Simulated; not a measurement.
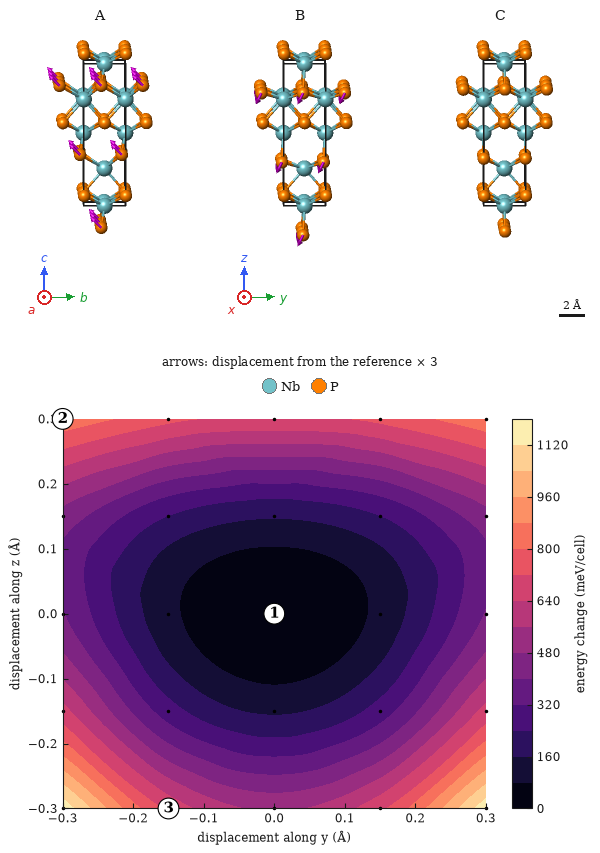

Solid NbP (I4_1md): a P atom (one in each cell of 4 atoms) is moved over the plane of the Cartesian directions y and z, all else fixed. The map is interpolated between the computed points (dots). The frames are shuffled; each belongs to one numbered point. Style: ball-and-stick. Shown: the conventional cell (2 times the calculation's cell), nearly along the normal of the scanned plane. Purple arrows: displacements from the reference. Lengths and directions refer to the drawn axes.

Computed with DFT PBE, scalar-relativistic, plane waves, PAW. (plane-wave cutoff 420 eV; k-point mesh 20 × 20 × 20; occupations gaussian; smearing width 0.15 eV; no spin polarisation). Energies (free energies at the smearing named) are counted from the relaxed crystal.

### Which frame belongs to which numbered point?

Point 1 is frame C, at (0.00, 0.00) and 0 meV/cell; 2 is frame A, at (−0.30, 0.30) and 854 meV/cell; 3 is frame B, at (−0.15, −0.30) and 699 meV/cell. In pairs of (displacement along y (Å); displacement along z (Å)): the lowest computed point lies at (0.00, 0.00) (0 meV/cell), the highest at (−0.30, −0.30), (0.30, −0.30) (1171 meV/cell).  Over the ranges scanned the energy rises more along the second axis, the displacement along z.

Cost: 14 of the runs behind this (PBE single point; inputs of 4 atoms) took 18 s to 4.3 min of wall time each (median 33 s), on 1 to 2 threads of AMD EPYC 9R45 (Zen 5) or Intel Xeon at 2.5 GHz (Skylake/Cascade Lake). The hosts were shared, so the times are rough. The program was a development build.
